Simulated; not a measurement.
Ga2O3

```xyz
30
Lattice="4.9845 0.0000 0.0000 -2.4923 4.3167 0.0000 0.0000 0.0000 13.4419" Properties=species:S:1:pos:R:3 pbc="T T T"
Ga    2.4923    1.4389    2.5373
Ga    0.0000    2.8778    7.0179
Ga    0.0000    0.0000   11.4986
Ga    0.0000    2.8778    4.1837
Ga    0.0000    0.0000    8.6643
Ga    2.4923    1.4389   13.1450
Ga    0.0000    0.0000    1.9433
Ga    2.4923    1.4389    6.4240
Ga    0.0000    2.8778   10.9046
Ga    0.0000    2.8778    0.2969
Ga    0.0000    0.0000    4.7777
Ga    2.4923    1.4389    9.2582
O     4.0057    1.4389    1.1201
O     1.5135    2.8778    5.6008
O     1.5135    0.0000   10.0814
O     1.7355    2.7496    1.1201
O    -0.7568    4.1885    5.6008
O    -0.7567    1.3107   10.0814
O     1.7355    0.1282    1.1201
O    -0.7567    1.5671    5.6008
O     1.7355    3.0060   10.0814
O     3.4711    0.0000    3.3605
O     0.9788    1.4389    7.8411
O    -1.5135    2.8778   12.3218
O    -1.7355    3.0060    3.3605
O     3.2490    0.1282    7.8411
O     0.7567    1.5671   12.3218
O     0.7567    1.3107    3.3605
O     3.2490    2.7496    7.8411
O     0.7568    4.1885   12.3218
```

Space group R-3c; started from the measured structure prototype, which need not be the ambient phase; computed pressure about 9 GPa in this cell.

All numbers below come from DFT, PBE, plane waves, PAW.

What will maps of the valence pseudo-density and electron localisation function show?

Ga–O (1.93 Å): the density is about 0.69 e/Å³ at the midpoint; the ELF peaks at about 0.85 in the valence shell of O, 0.6 Å from its nucleus, and is about 0.35 at the midpoint.
Ga–O (2.07 Å): ρ is about 0.5 e/Å³ halfway; the ELF peaks at about 0.85 in the valence shell of O, 0.6 Å from its nucleus, and is about 0.25 at the midpoint; no shared electron pair shows on this line.

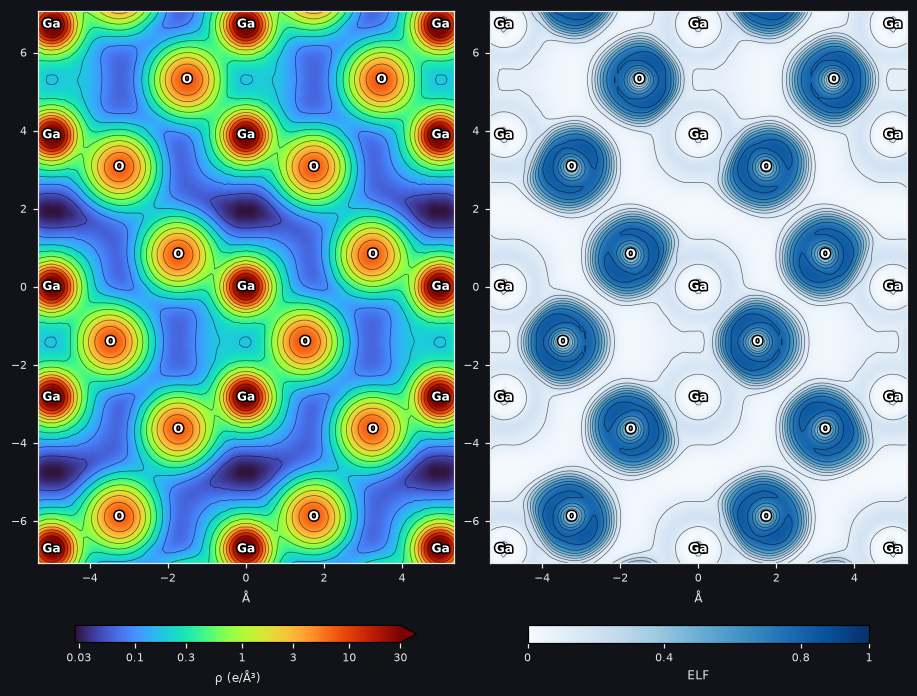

Computed valence pseudo-density and electron localisation function on the (010) plane of the conventional cell, in this order. 

The density is the valence pseudo-density of a PAW calculation; it isn't the true density close to the nuclei.

Time and hardware: the PBE band structure behind this (10 atoms in its input) needed 3 s of wall time on 4 threads of AMD EPYC 9R14 (Zen 4), with a peak memory of 0.6 GiB. Command: `dft run input.yaml --threads 4 --pin off --max-ram 9216MiB --backend cpu --events-out ev --progress --plain --runs-dir out`. The host was shared, so the time is rough. The program was a development build.
